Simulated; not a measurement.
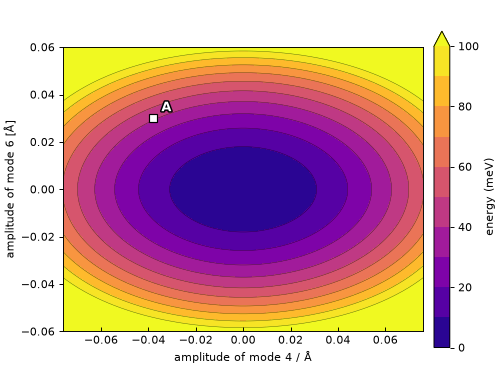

MoS₂ (R3m, No. 160; 3 atoms in the cell). The energy is mapped over two normal modes frozen in (zone-centre modes of the 3-atom cell of this scan). The first coordinate is: amplitude of mode 4 (297 cm⁻¹), largest displacement; the second: amplitude of mode 6 (390 cm⁻¹), largest displacement. Nothing is relaxed (the cell and all other modes fixed). Grid: 5 × 5 points; 13 points were computed and 12 follow by symmetry. Points are written as (first, second). Energies: meV per cell, counted from the lowest grid point. All numbers below come from DFT PBEsol+D3(BJ), scalar-relativistic, plane waves, PAW. Settings: cutoff 420 eV, k-mesh 12×12×12, gaussian smearing 0.05 eV, no spin polarisation.

The picture shows filled contours, one colour for all values above the top of the scale, the point A. Between grid points the surface is interpolated.

Which way does the force act at A, and how strong is it?

Answer. A, at (−0.038 Å, 0.03 Å), is not a stationary point. The computed force is 780 meV for each Å towards larger values of the first coordinate and 1800 meV for each Å towards smaller values of the second coordinate.

PAW datasets: the set soft_1.

Run time: the run behind this (3 atoms in its input) took 27 min of wall time on one thread of Arm Neoverse N1. Launch command: `dft run input.yaml --threads 1 --pin off --max-ram 2048MiB --backend cpu --events-out ev --progress --plain --runs-dir out`. The host was shared with other jobs. The program was a development build.
